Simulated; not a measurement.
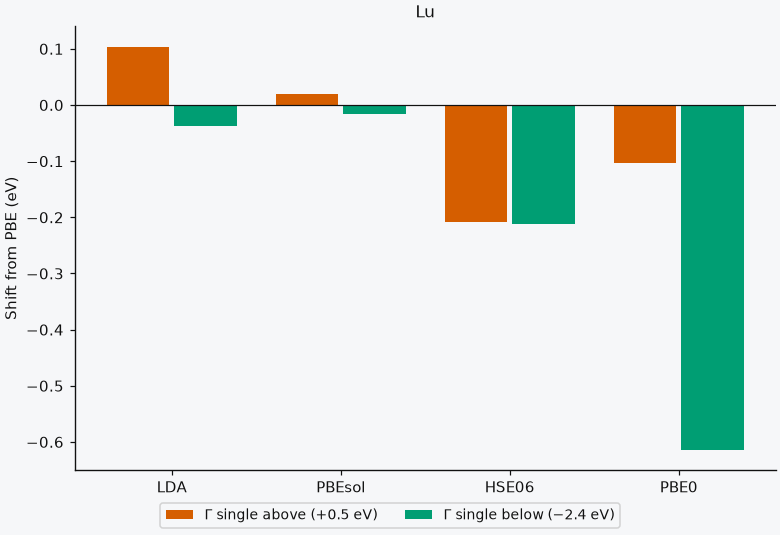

Levels near the Fermi level of hcp Lu, space group P6_3/mmc, 2 atoms in the cell (a = 3.503 Å, c = 5.551 Å (hexagonal axes)), a metal, by five methods on one cell, as shifts from PBE. Each level is counted from the Fermi level of its run and named by k point, degeneracy (spin aside) and side; the legend gives its PBE energy.

**Which method departs most from PBE, and how?**

PBE0: it moves Γ single above by −0.10 eV and Γ single below by −0.61 eV. Exact exchange pushes filled levels down from the Fermi level and so widens the occupied bands. At these levels the other methods stay within 0.21 eV of PBE.

```
method  Γ single above (eV)  Γ single below (eV)
   LDA                 0.63                −2.46
   PBE                 0.52                −2.42
PBEsol                 0.54                −2.44
 HSE06                 0.32                −2.63
  PBE0                 0.42                −3.04
```

Settings. LDA: built-in PAW, 9×9×5 k mesh, 420 eV cutoff, Fermi-Dirac smearing of 0.05 eV. PBE: built-in PAW, 9×9×5 k mesh, 420 eV cutoff, Fermi-Dirac smearing of 0.05 eV. PBEsol: built-in PAW, 9×9×5 k mesh, 420 eV cutoff, Fermi-Dirac smearing of 0.05 eV. HSE06: built-in PAW, 5×5×3 k mesh in the self-consistent step, 420 eV cutoff, Fermi-Dirac smearing of 0.05 eV. PBE0: built-in PAW, 5×5×3 k mesh in the self-consistent step, 420 eV cutoff, Fermi-Dirac smearing of 0.05 eV. No run carries moments or holds spin-orbit coupling.

Spin-orbit coupling is left out, which matters for Lu. LDA, PBEsol, HSE06 and PBE0: the PAW data sets were made with another functional. LDA, PBE and PBEsol: semilocal functionals put the filled 4f levels of Lu too high. HSE06 and PBE0: the k mesh is coarse, so the values aren't converged, least of all with exact exchange. PBE0: unscreened exact exchange wrongly thins out the states at the Fermi level of a metal. The meshes or smearings differ, which moves the Fermi levels.

Cost: 5 timed runs behind this (inputs of 2 atoms) took 4 s to 2.4 min of wall time each (median 22 s), on 1 to 2 threads of Intel Xeon at 2.3 GHz or Intel Xeon at 2.5 GHz (Skylake/Cascade Lake). Among them: PBE single point, 4 s on one thread; LDA single point, 7.2 s on 2 threads; PBEsol band structure, 22 s on 2 threads. Launch command of the longest: `dft run input.yaml --threads 2 --pin off --max-ram 5632MiB --backend cpu --events-out ev --progress --plain --runs-dir out`. This isn't a like-for-like benchmark. The hosts were shared, so the times are rough. The program was a development build.
